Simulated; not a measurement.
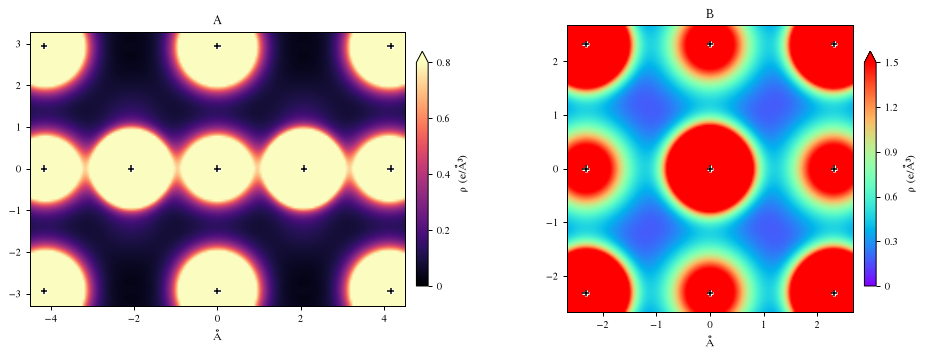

The valence charge density (pseudo) of 2 systems, each on a plane through atoms (crosses mark nuclei in the plane).

Theory: Kohn-Sham DFT of a periodic cell, PBEsol, built-in PAW.

System 1: ZrC, the (010) plane of the conventional cell. Space group Fm-3m; computed pressure about 5 GPa in this cell.

```cif
data_structure
_symmetry_space_group_name_H-M 'P 1'
_symmetry_Int_Tables_number 1
_cell_length_a 4.6374
_cell_length_b 4.6374
_cell_length_c 4.6374
_cell_angle_alpha 90.000
_cell_angle_beta 90.000
_cell_angle_gamma 90.000
_cell_volume 99.73
loop_
_atom_site_label
_atom_site_type_symbol
_atom_site_fract_x
_atom_site_fract_y
_atom_site_fract_z
_atom_site_occupancy
Zr1 Zr 0.50000 0.00000 0.00000 1
Zr2 Zr 0.00000 0.50000 0.00000 1
Zr3 Zr 0.00000 0.00000 0.50000 1
Zr4 Zr 0.50000 0.50000 0.50000 1
C1 C 0.00000 0.00000 0.00000 1
C2 C 0.50000 0.50000 0.00000 1
C3 C 0.50000 0.00000 0.50000 1
C4 C 0.00000 0.50000 0.50000 1
```

System 2: HfPbO₃, the (101̄) plane of the conventional cell. Space group Pm-3m; a structure from a database of computed crystals, not necessarily the ambient phase; computed pressure about −4 GPa in this cell.

Question: Match each panel to its system.

Answer: Panel A is system 2, HfPbO₃: the plane holds Pb, Hf and O. Hf–O (2.08 Å): ρ at the midpoint is about 0.78 e/Å³. Panel B is system 1, ZrC: the plane holds Zr and C. Zr–C (2.32 Å): ρ is about 0.48 e/Å³ halfway.

Wall-clock times: PBEsol cell relaxation (2 atoms), 4 s on 2 threads of Arm Neoverse V2; PBEsol band structure (5 atoms), 8.2 s on 2 threads of Arm Neoverse V1. Launch command: `dft run input.yaml --threads 2 --pin off --max-ram 5632MiB --backend cpu --events-out ev --progress --plain --runs-dir out`. The times give a sense of scale, and aren't a controlled comparison. The hosts were shared with other jobs. The program was a development build.
